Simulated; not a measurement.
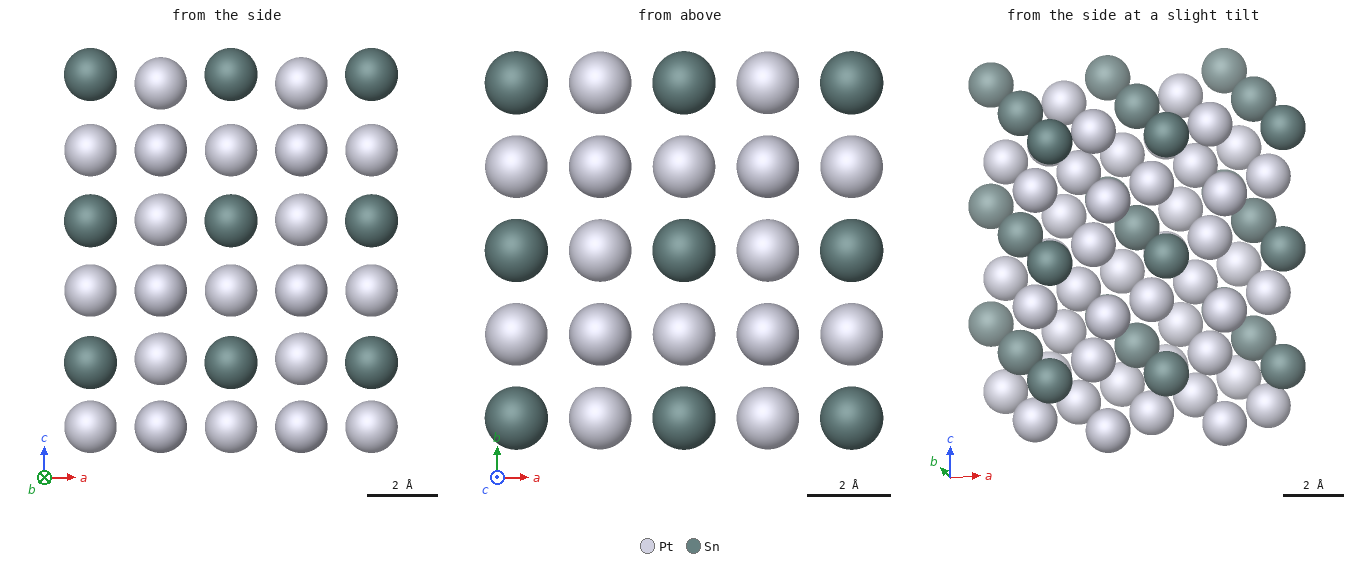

A spheres-only picture of a periodic slab, seen from the side, from above and from the side at a slight tilt. The surface normal points up in side views; the vacuum is left out. 2×2 cells are drawn in the plane, with atoms at the edges repeated.

The cell holds 3 Sn, 9 Pt. The slab was cut from bulk SnPt3 (Pm-3m).

Give the termination of both faces.

The top face ends in Pt and Sn, the bottom face in Pt. The faces differ, so the slab can carry a dipole.

Give the thickness from the bottom atom to the top atom.

About 10 Å from the lowest to the highest atom.

What layers make up the slab, from top to bottom?

Six planes: SnPt / Pt / SnPt / Pt / SnPt / Pt.

What facet is shown?

(1 0 0).

The numbers come from DFT PBE, scalar-relativistic, plane waves, PAW, using an energy cutoff of 420 eV, a 9×9×1 grid in reciprocal space, Gaussian smearing of 0.1 eV, no spin polarisation.

How large is the work function at the top and at the bottom?

4.51 eV at the top and 5.46 eV at the bottom.

Its origin is a structure as deposited in the Crystallography Open Database, from which, or from its relaxed cell, a slab was cut. The atoms were relaxed in a fixed cell with the program, DFT PBE, scalar-relativistic, plane waves, PAW.

The PBE relaxation behind this (12 atoms in its input) needed 2.2 min of wall time on 4 threads of Intel Xeon Platinum 8488C (Sapphire Rapids), with a peak memory of 1.6 GiB. Launch command: `dft run input.yaml --threads 4 --pin off --max-ram 10240MiB --backend cpu --events-out ev --progress --plain --runs-dir out`. The host was shared, and the program was a development build.
